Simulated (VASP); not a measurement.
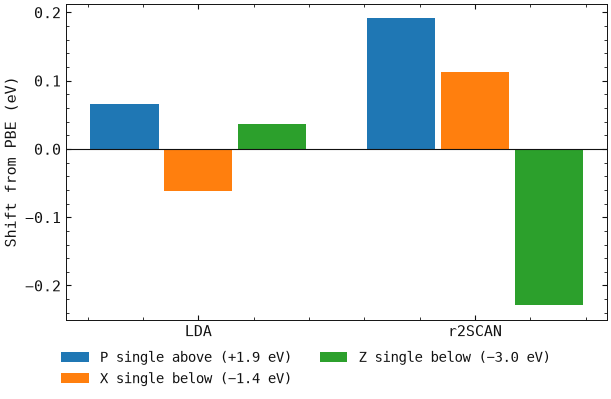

Levels near the Fermi level of In, space group I4/mmm (No. 139), 1 atom in the primitive cell (a = 3.189 Å, c = 5.023 Å (tetragonal axes)), a metal, by three methods on one cell, as shifts from PBE. Each level is counted from the Fermi level of its run and named by k point, degeneracy (spin aside) and side; the legend gives its PBE energy. In reduced coordinates of the cell that was run, P is (0.75, −0.25, −0.25), X is (0.5, −0.5, 0) and Z is (0.5, 0.5, −0.5).

Which method departs most from PBE, and how?

Answer. r2SCAN: it moves P single above by +0.19 eV, X single below by +0.11 eV and Z single below by −0.23 eV. At these levels the other method stays within 0.07 eV of PBE.

| method | P single above (eV) | X single below (eV) | Z single below (eV) |
| --- | --- | --- | --- |
| LDA | 1.94 | −1.44 | −2.92 |
| PBE | 1.88 | −1.38 | −2.96 |
| r2SCAN | 2.07 | −1.26 | −3.19 |

Settings. LDA: VASP PAW LDA potentials, release 64 (In_d), 16×16×16 k mesh, 520 eV cutoff, Methfessel-Paxton smearing of 0.1 eV (VASP 6.6.1). PBE: VASP PAW PBE potentials, release 64 (In_d), 16×16×16 k mesh, 520 eV cutoff, Methfessel-Paxton smearing of 0.1 eV (VASP 6.6.1). r2SCAN: VASP PAW PBE potentials, release 64 (In_d), 16×16×16 k mesh, 520 eV cutoff, Methfessel-Paxton smearing of 0.1 eV (VASP). No run carries moments or holds spin-orbit coupling.

Spin-orbit coupling is left out, which matters for In. The cell was derived from a database entry in an earlier step, so it needn't be the measured one. r2SCAN: the PAW data sets were made with another functional. The Fermi levels are those of this mesh and smearing.

Wall time of the runs: LDA band structure, 22 s; PBE band structure, 24 s; r2SCAN band structure, 97 s. They ran on 4 MPI ranks of Intel Xeon 6975P-C (Granite Rapids). Launch command: `mpirun -np 4 vasp_std > vasp.out`. This isn't a like-for-like benchmark. The hosts were shared with other jobs, which can slow a run.
